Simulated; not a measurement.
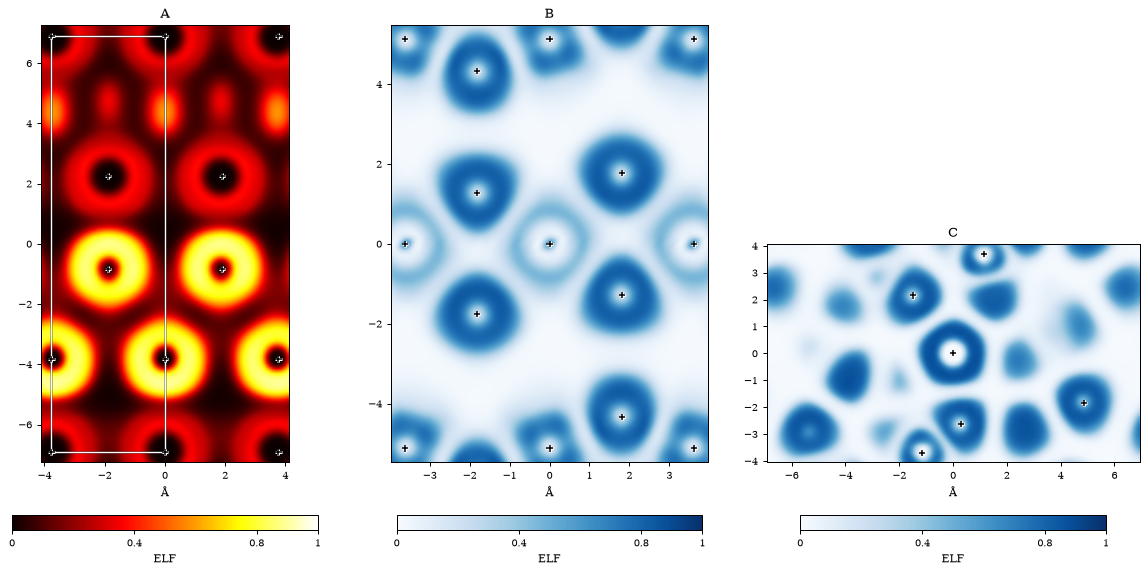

The ELF of 3 systems, each on a plane through atoms (crosses mark nuclei in the plane).

The calculation used DFT PBEsol, scalar-relativistic, plane waves, PAW.

System 1: Sn₂S₃, the (100) plane of the conventional cell. Space group Pnma.

```yaml
crystal:
  lattice:
    - [8.79477, 0.00000, 0.00000]
    - [0.00000, 3.77019, 0.00000]
    - [0.00000, 0.00000, 13.82120]
  atoms:
    - { symbol: Sn, position: [0.16749, 0.25000, 0.05127] }
    - { symbol: Sn, position: [0.33251, 0.75000, 0.55127] }
    - { symbol: Sn, position: [0.66749, 0.25000, 0.44873] }
    - { symbol: Sn, position: [0.83251, 0.75000, 0.94873] }
    - { symbol: Sn, position: [0.49204, 0.75000, 0.16869] }
    - { symbol: Sn, position: [0.00796, 0.25000, 0.66869] }
    - { symbol: Sn, position: [0.99204, 0.75000, 0.33131] }
    - { symbol: Sn, position: [0.50796, 0.25000, 0.83131] }
    - { symbol: S, position: [0.98278, 0.75000, 0.10880] }
    - { symbol: S, position: [0.51722, 0.25000, 0.60880] }
    - { symbol: S, position: [0.48278, 0.75000, 0.39120] }
    - { symbol: S, position: [0.01722, 0.25000, 0.89120] }
    - { symbol: S, position: [0.34369, 0.75000, 0.99245] }
    - { symbol: S, position: [0.15631, 0.25000, 0.49245] }
    - { symbol: S, position: [0.84369, 0.75000, 0.50755] }
    - { symbol: S, position: [0.65631, 0.25000, 0.00755] }
    - { symbol: S, position: [0.29193, 0.25000, 0.21413] }
    - { symbol: S, position: [0.20807, 0.75000, 0.71413] }
    - { symbol: S, position: [0.79193, 0.25000, 0.28587] }
    - { symbol: S, position: [0.70807, 0.75000, 0.78587] }
```

System 2: Bi₂Ru₂O₇, the (011̄) plane of the calculation cell. Space group Fd-3m; a structure from a database of computed crystals, not necessarily the ambient phase; computed without spin polarisation.

```cif
data_structure
_symmetry_space_group_name_H-M 'P 1'
_symmetry_Int_Tables_number 1
_cell_length_a 7.2473
_cell_length_b 7.2473
_cell_length_c 7.2473
_cell_angle_alpha 60.000
_cell_angle_beta 60.000
_cell_angle_gamma 60.000
_cell_volume 269.16
loop_
_atom_site_label
_atom_site_type_symbol
_atom_site_fract_x
_atom_site_fract_y
_atom_site_fract_z
_atom_site_occupancy
Bi1 Bi 0.62500 0.62500 0.12500 1
Bi2 Bi 0.62500 0.12500 0.62500 1
Bi3 Bi 0.12500 0.62500 0.62500 1
Bi4 Bi 0.62500 0.62500 0.62500 1
Ru1 Ru 0.12500 0.12500 0.62500 1
Ru2 Ru 0.12500 0.62500 0.12500 1
Ru3 Ru 0.62500 0.12500 0.12500 1
Ru4 Ru 0.12500 0.12500 0.12500 1
O1 O 0.75000 0.75000 0.75000 1
O2 O 0.50000 0.50000 0.50000 1
O3 O 0.04727 0.45273 0.04727 1
O4 O 0.79727 0.20273 0.79727 1
O5 O 0.04727 0.04727 0.45273 1
O6 O 0.45273 0.04727 0.04727 1
O7 O 0.04727 0.45273 0.45273 1
O8 O 0.45273 0.45273 0.04727 1
O9 O 0.45273 0.04727 0.45273 1
O10 O 0.20273 0.79727 0.79727 1
O11 O 0.79727 0.20273 0.20273 1
O12 O 0.20273 0.79727 0.20273 1
O13 O 0.79727 0.79727 0.20273 1
O14 O 0.20273 0.20273 0.79727 1
```

System 3: BaWO₄, the (111) plane of the conventional cell. Space group I4₁/a; a structure from a database of computed crystals, not necessarily the ambient phase; computed pressure about 7 GPa in this cell.

```yaml
crystal:
  lattice:
    - [5.48467, 0.00000, 0.00000]
    - [0.00000, 5.48467, 0.00000]
    - [0.00000, 0.00000, 11.97072]
  atoms:
    - { symbol: Ba, position: [0.50000, 0.00000, 0.25000] }
    - { symbol: Ba, position: [0.00000, 0.50000, 0.75000] }
    - { symbol: Ba, position: [0.00000, 0.00000, 0.50000] }
    - { symbol: Ba, position: [0.50000, 0.50000, 0.00000] }
    - { symbol: W, position: [0.00000, 0.50000, 0.25000] }
    - { symbol: W, position: [0.50000, 0.00000, 0.75000] }
    - { symbol: W, position: [0.00000, 0.00000, 0.00000] }
    - { symbol: W, position: [0.50000, 0.50000, 0.50000] }
    - { symbol: O, position: [0.14449, 0.22661, 0.91651] }
    - { symbol: O, position: [0.64449, 0.72661, 0.41651] }
    - { symbol: O, position: [0.35551, 0.27339, 0.41651] }
    - { symbol: O, position: [0.85551, 0.77339, 0.91651] }
    - { symbol: O, position: [0.14449, 0.72661, 0.33349] }
    - { symbol: O, position: [0.64449, 0.22661, 0.83349] }
    - { symbol: O, position: [0.22661, 0.35551, 0.16651] }
    - { symbol: O, position: [0.72661, 0.85551, 0.66651] }
    - { symbol: O, position: [0.77339, 0.14449, 0.08349] }
    - { symbol: O, position: [0.27339, 0.64449, 0.58349] }
    - { symbol: O, position: [0.22661, 0.85551, 0.08349] }
    - { symbol: O, position: [0.72661, 0.35551, 0.58349] }
    - { symbol: O, position: [0.27339, 0.14449, 0.66651] }
    - { symbol: O, position: [0.77339, 0.64449, 0.16651] }
    - { symbol: O, position: [0.85551, 0.27339, 0.33349] }
    - { symbol: O, position: [0.35551, 0.77339, 0.83349] }
```

Q: Which map belongs to which system?

A: Panel A is system 1, Sn₂S₃: the plane holds Sn and S. Panel B is system 2, Bi₂Ru₂O₇: the plane holds Bi, Ru and O. Ru–O (1.98 Å): the ELF peaks at about 0.85 in the valence shell of O, 0.6 Å from its nucleus, and is about 0.20 at the midpoint (no shared electron pair shows on this line). Panel C is system 3, BaWO₄: the plane holds Ba, W and O. W–O (1.78 Å): the ELF peaks at about 0.75 in the valence shell of O, 0.5 Å from its nucleus, and drops to about 0.30 between the two atoms.

Time and hardware: 3 timed runs behind this (PBEsol cell relaxation; inputs of 12 to 22 atoms) took 53 s to 3.6 min of wall time each, on 4 to 8 threads of Arm Neoverse V1 or Intel Xeon at 2.5 GHz (Skylake/Cascade Lake). Launch command of the longest: `dft run input.yaml --threads 8 --pin off --max-ram 22528MiB --backend cpu --events-out ev --progress --plain --runs-dir out`. The hosts were shared, so the times are rough. The program was a development build.
